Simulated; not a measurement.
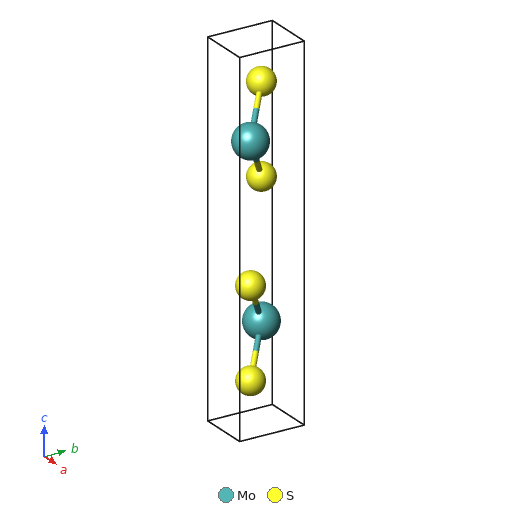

System: MoS₂, space group P6_3/mmc (No. 194). The picture shows the cell.

Structure:
```yaml
crystal:
  lattice:
    - [3.14143, 0.00000, 0.00000]
    - [-1.57072, 2.72056, 0.00000]
    - [0.00000, 0.00000, 12.57882]
  atoms:
    - { symbol: Mo, position: [0.33333, 0.66667, 0.25000] }
    - { symbol: Mo, position: [0.66667, 0.33333, 0.75000] }
    - { symbol: S, position: [0.33333, 0.66667, 0.62605] }
    - { symbol: S, position: [0.66667, 0.33333, 0.12605] }
    - { symbol: S, position: [0.33333, 0.66667, 0.87395] }
    - { symbol: S, position: [0.66667, 0.33333, 0.37395] }
```

Method: one atom of a crystal moved along a line, all else fixed, by plane-wave density functional theory with PAW datasets, free energies less that of the undisturbed cell; scalar-relativistic. Level: PBEsol, no spin polarisation.

- wave cutoff: 420 eV
- k mesh: 12×12×2
- occupations: Gaussian
- smearing width: 0.05 eV
- k shift: (0, 0, 0) (mesh steps)
- start: relaxed
- moved atom: 1
- direction: (−0.5, −0.866, 0) (Cartesian unit vector)

The points at displacement −0.075, −0.025, 0.05 and 0.1 follow from computed ones by symmetry.

Predict the energy change and force along the direction (sum over moved atoms) against displacement. The displacement takes the values −0.1000, −0.0750, −0.0500, −0.0250, 0.0000, 0.0125, 0.0250, 0.0375, 0.0500, 0.0625, 0.0750, 0.0875, 0.1000 Å.

The energy rises on both sides of the starting structure, which is therefore the lowest of these points. The energy change is 0.1043 eV/cell at displacement −0.1000 Å and 0.1043 eV/cell at 0.1000 Å; the lowest computed point is at displacement 0.0000 Å (0.0000 eV/cell). The force along the direction (sum over moved atoms) falls from 2.08 eV/Å at displacement −0.1000 Å to −2.08 eV/Å at 0.1000 Å, and changes sign near 0.000 Å. The harmonic force constant k (E = k x²/2 near the start) is 20.9 eV/Å².

```csv
displacement (Å),energy change (eV/cell),force along the direction (sum over moved atoms) (eV/Å)
-0.1000,0.1043,2.08
-0.0750,0.0588,1.56
-0.0500,0.0261,1.04
-0.0250,0.0065,0.52
0.0000,0.0000,0.00
0.0125,0.0016,-0.26
0.0250,0.0065,-0.52
0.0375,0.0147,-0.78
0.0500,0.0261,-1.04
0.0625,0.0408,-1.30
0.0750,0.0588,-1.56
0.0875,0.0799,-1.82
0.1000,0.1043,-2.08
```

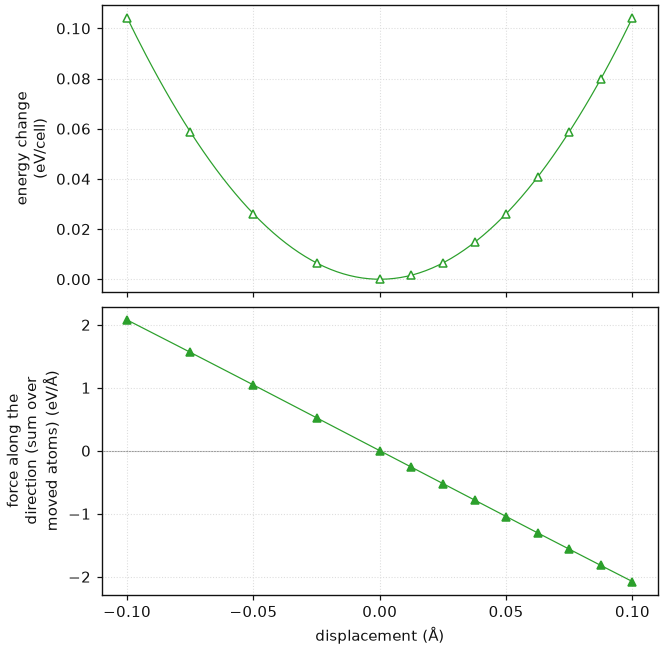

Cost: 9 of the runs behind this (PBEsol single point; inputs of 6 atoms) took 4.8 to 32 s of wall time each (median 28 s), on one thread of Intel Xeon Platinum 8488C (Sapphire Rapids). Launch command: `dft run input.yaml --threads 1 --pin off --max-ram 2560MiB --backend cpu --events-out ev --progress --plain --runs-dir out`. The hosts were shared, so the times are rough. The program was a development build.
